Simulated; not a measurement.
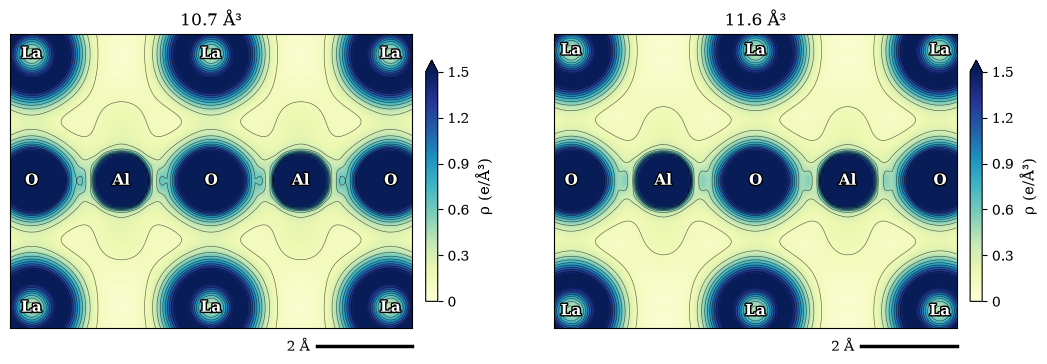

LaAlO$_{3}$. The valence charge density (pseudo) of cells scaled evenly to different volumes (given per atom above each panel), on the (101̄) plane of each (indices in the axes of the cell below), at one length scale and on one colour scale.

Theory: the program Kohn-Sham DFT of a periodic cell, PBE, built-in PAW accurate.

In a PAW calculation such maps are meaningful between the atoms, not at the nuclei.

The largest cell:

```cif
data_structure
_symmetry_space_group_name_H-M 'P 1'
_symmetry_Int_Tables_number 1
_cell_length_a 3.8661
_cell_length_b 3.8661
_cell_length_c 3.8661
_cell_angle_alpha 90.000
_cell_angle_beta 90.000
_cell_angle_gamma 90.000
_cell_volume 57.79
loop_
_atom_site_label
_atom_site_type_symbol
_atom_site_fract_x
_atom_site_fract_y
_atom_site_fract_z
_atom_site_occupancy
La1 La 0.50000 0.50000 0.50000 1
Al1 Al 0.00000 0.00000 0.00000 1
O1 O 0.00000 0.00000 0.50000 1
O2 O 0.00000 0.50000 0.00000 1
O3 O 0.50000 0.00000 0.00000 1
```

| volume (Å³/atom) | Al–O contact in the plane (Å) | ρ at its midpoint (e/Å³) | pressure (GPa) | gap on the mesh (eV) | 
| --- | --- | --- | --- | --- |
| 10.67 | 1.882 | 0.599 | 8.0 | 3.65 | 
| 10.89 | 1.895 | ? | ? | ? | 
| 11.56 | 1.933 | 0.490 | −7.3 | 3.49 | 

Estimate the missing row, and compare with the calculation.

Answer. Over the known rows ln ρ falls by 3.94 per Å of Al–O distance (the line through the two), which gives 0.569 e/Å³ at 1.895 Å; the calculation gives 0.581 e/Å³. For the pressure, a straight line in volume between the neighbouring rows gives 4.2 GPa; the calculation gives 3.5, lower because pressure rises ever faster on compression. For the gap on the mesh, a straight line in volume between the neighbouring rows gives 3.61 eV; the calculation gives 3.60.

Cost: 3 timed runs behind this (PBE single point; inputs of 5 atoms) needed 5.1 to 5.8 s of wall time each, on 2 threads of Arm Neoverse V1. Launch command: `dft run input.yaml --threads 2 --pin off --max-ram 5120MiB --backend cpu --events-out ev --progress --plain --runs-dir out`. The hosts were shared, so the times are rough. The program was a development build.
